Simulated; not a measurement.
AgSnF6 (8 atoms in the cell), run with an electronic-structure code.

```
crystal:
  lattice:
    - [5.19434, 0.0, 0.0]
    - [-2.524355, 4.595573, 0.0]
    - [0.068682, -2.740653, 4.907733]
  atoms:
    - { symbol: F, position: [0.2508, 0.8537, 0.7367] }
    - { symbol: F, position: [0.7492, 0.1463, 0.2633] }
    - { symbol: F, position: [0.5758, 0.4399, 0.7232] }
    - { symbol: F, position: [0.4242, 0.5601, 0.2768] }
    - { symbol: F, position: [0.8644, 0.1243, 0.7376] }
    - { symbol: F, position: [0.1356, 0.8757, 0.2624] }
    - { symbol: Ag, position: [0.0, 0.0, 0.0] }
    - { symbol: Sn, position: [0.5, 0.0, 0.5] }
kpoints:
  mp_grid: { grid: [1, 1, 1], shift: [0.5, 0.0, 0.0] }
magnetization:
  spin_polarized: false
scf:
  occupations: { method: fermi_dirac }
  max_iter: 100
hamiltonian:
  pseudopotentials: { kind: paw }
  xc: pbe
basis:
  ecutwfc: 420
output:
  forces: true
  stress: true
  eigenvalues: true
```

Command:
```bash
dft run input.yaml --threads 1 --pin off --max-ram 2560MiB --backend cpu --events-out ev --progress --plain --runs-dir out
```

**How does the iteration go?**

Converged, in 11 iterations. The residual falls at every step. The input holds a fault (one k-point for a small cell). The SCF closed all the same, which doesn't make the results meaningful for the real system.

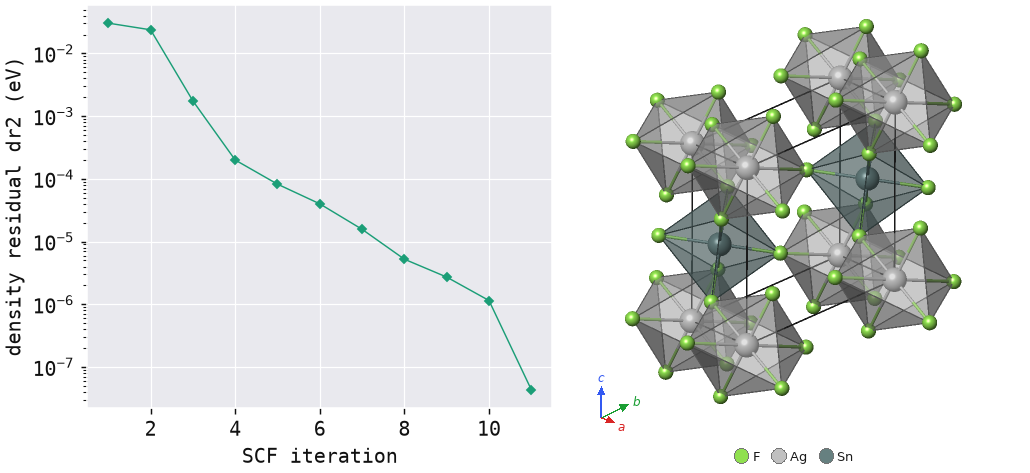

Beside the plot: the structure in its conventional cell.

SCF iterations of a calculation: density residual dr2. The starting density is a sum of atomic densities corrected by a trained network.

The run behind this (8 atoms in its input) took 1.7 s on one thread (processor not recorded). The program was a development build.
